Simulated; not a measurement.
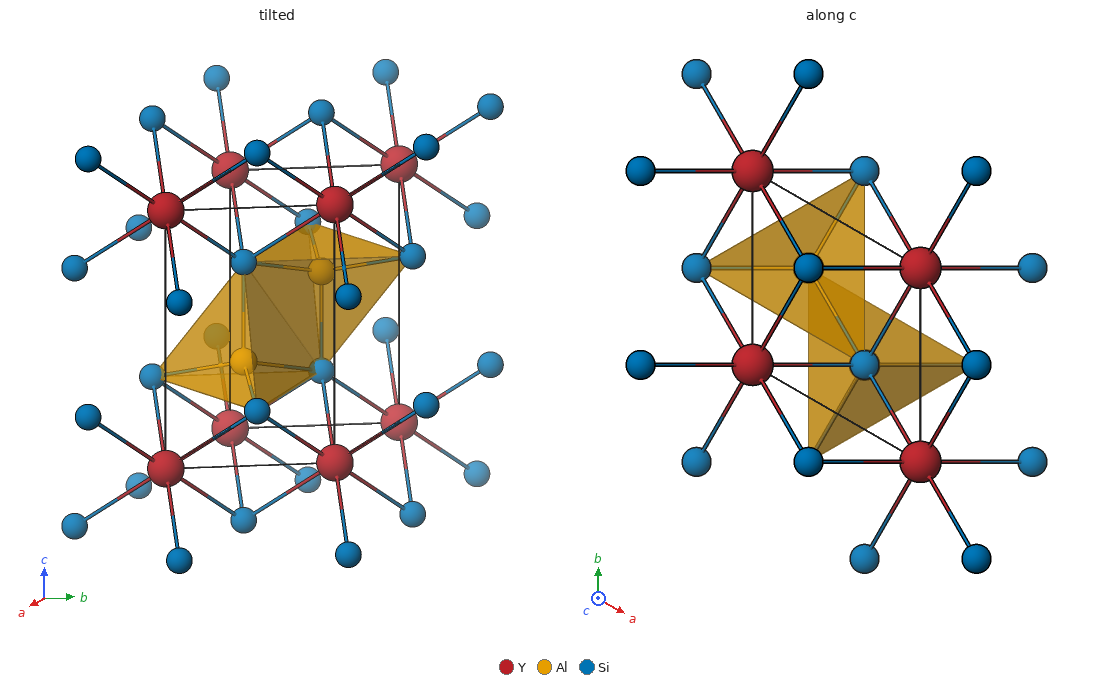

Structure drawing (polyhedral), viewed slightly off an axis and along the c axis. The outline marks the conventional unit cell. A few atoms beyond the faces are included.

YAl₂Si₂, CaAl₂Si₂ type, space group P-3m1 (No. 164), a = 4.205 Å, b = 4.205 Å, c = 6.578 Å, α = 90.00°, β = 90.00°, γ = 120.00°. The cell started as a structure as deposited in the Crystallography Open Database. Earlier steps of the study may have refined or changed the cell and positions. It was run through an electronic-structure code as a DFT input.

This one geometry was computed with an electronic-structure code (DFT, plane waves, PAW) at four levels of theory: r2SCAN, PBE, PBE with spin-orbit coupling and LDA.

Q: Which level gives the highest pressure at this volume, and what does that say about its equilibrium volume?

A: Highest: PBE (0.0 GPa) and PBE with spin-orbit coupling (0.0 GPa), which points to the largest equilibrium volume. Lowest, with the smallest volume: LDA (-3.9 GPa). Levels within 0.5 GPa of each other can't be told apart.

Q: How does the band gap change with the level of theory?

A: All levels give a metal.

Q: Collect the results in a table.

A:
| level | cutoff (eV) | k-mesh of the run's cell | gap (eV) | pressure (GPa) |
| --- | --- | --- | --- | --- |
| r2SCAN | 500 | 12×12×6 | metal | -0.6 |
| PBE | 420 | 12×12×6 | metal | 0.0 |
| PBE with spin-orbit coupling | 420 | 12×12×6 | metal | 0.0 |
| LDA | 420 | 12×12×6 | metal | -3.9 |

Gaps are taken on the k-mesh, the band path or extra points of each run.

Wall-clock times with 5 atoms in the input: LDA single point, 3.3 min; PBE single point, 3.9 min; PBE single point with spin-orbit coupling, 5 min; r2SCAN single point, 5.7 min. They ran on one thread of Intel Xeon at 2.5 GHz (Skylake/Cascade Lake). Launch command: `dft run input.yaml --threads 1 --pin off --max-ram 2560MiB --backend cpu --events-out ev --progress --plain --runs-dir out`. This isn't a like-for-like benchmark. The hosts were shared, and the program was a development build.
